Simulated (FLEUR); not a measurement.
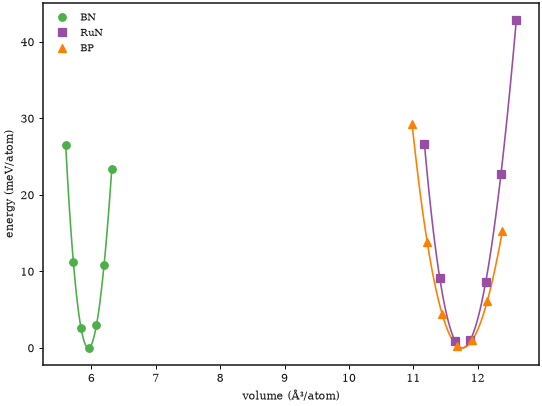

The figure shows the energy against volume, with one curve for each compound, for BN, BP and RuN (all in space group F-43m (No. 216)).

How it was computed, with FLEUR MaX-R8.1 (later development tree): all-electron LAPW DFT, no spin polarisation; energies at scaled volumes of the given cell, shape and fractions fixed, counted from the fit's minimum, third-order Birch-Murnaghan fit. Level: PBE.

- occupations: Fermi–Dirac
- smearing width: 0.05 eV
- potentials: all electron

Settings that differ: BN: k mesh 13×13×13; RuN: k mesh 10×10×10; BP: k mesh 10×10×10.

The numbers behind the figure:

BN:
| volume (Å³/atom) | energy (meV/atom) |
| --- | --- |
| 5.6017 | 26.48 |
| 5.7209 | 11.18 |
| 5.8401 | 2.57 |
| 5.9593 | −0.03 |
| 6.0785 | 3.03 |
| 6.1977 | 10.82 |
| 6.3168 | 23.39 |

RuN:
| volume (Å³/atom) | energy (meV/atom) |
| --- | --- |
| 11.17 | 26.60 |
| 11.41 | 9.10 |
| 11.65 | 0.91 |
| 11.89 | 1.04 |
| 12.12 | 8.63 |
| 12.36 | 22.77 |
| 12.60 | 42.87 |

BP:
| volume (Å³/atom) | energy (meV/atom) |
| --- | --- |
| 10.98 | 29.27 |
| 11.21 | 13.88 |
| 11.45 | 4.41 |
| 11.68 | 0.28 |
| 11.92 | 1.02 |
| 12.15 | 6.09 |
| 12.38 | 15.27 |
